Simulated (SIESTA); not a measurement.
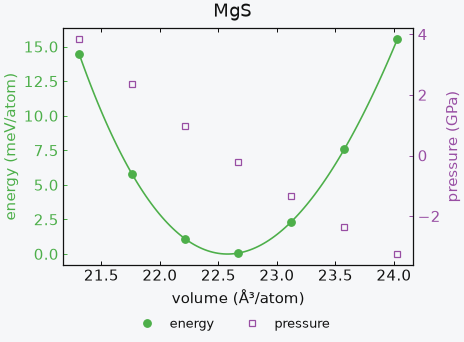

The picture above shows the energy and pressure against volume for MgS, space group P6_3mc (No. 186).

The given structure:
```yaml
crystal:
  lattice:
    - [4.03462, 0.00000, 0.00000]
    - [-2.01731, 3.49409, 0.00000]
    - [0.00000, 0.00000, 6.43229]
  atoms:
    - { symbol: S, position: [0.66667, 0.33333, 0.87924] }
    - { symbol: S, position: [0.33333, 0.66667, 0.37924] }
    - { symbol: Mg, position: [0.33333, 0.66667, 0.99575] }
    - { symbol: Mg, position: [0.66667, 0.33333, 0.49575] }
```

How it was computed, with SIESTA 5.4.2: DFT in numerical atomic orbitals with pseudopotentials, no spin polarisation; energies at scaled volumes of the given cell, shape and fractions fixed, counted from the fit's minimum, third-order Birch-Murnaghan fit. Level: LDA.

- k mesh: 8×8×4
- occupations: Fermi–Dirac
- smearing width: 0.05 eV
- potentials: PseudoDojo 0.4 standard, converted to PSML, two zetas on semicore shells
- program settings: basis DZP, mesh cutoff 800 Ry

Question: Give the fitted equation-of-state parameters.

Answer: A third-order Birch–Murnaghan fit gives V0 = 22.58 Å³/atom, B0 = 59.2 GPa and B′ = 4.0.

Question: How does the pressure vary with volume?

Answer: It falls from 3.84 GPa at volume 21.31 Å³/atom to −3.25 GPa at 24.03 Å³/atom, and changes sign near 22.58 Å³/atom.

Note: mulliken charges mean little with such far-reaching orbitals; the atomic fractions, and in a volume scan the shape, are frozen while scaling, which makes layered, chain and framework solids too stiff.

Cost: a run of the LDA equation of state behind this (4 atoms in its input) needed 3.8 min of wall time on one thread of Arm Neoverse V1. The host was shared with other jobs, which can slow a run.
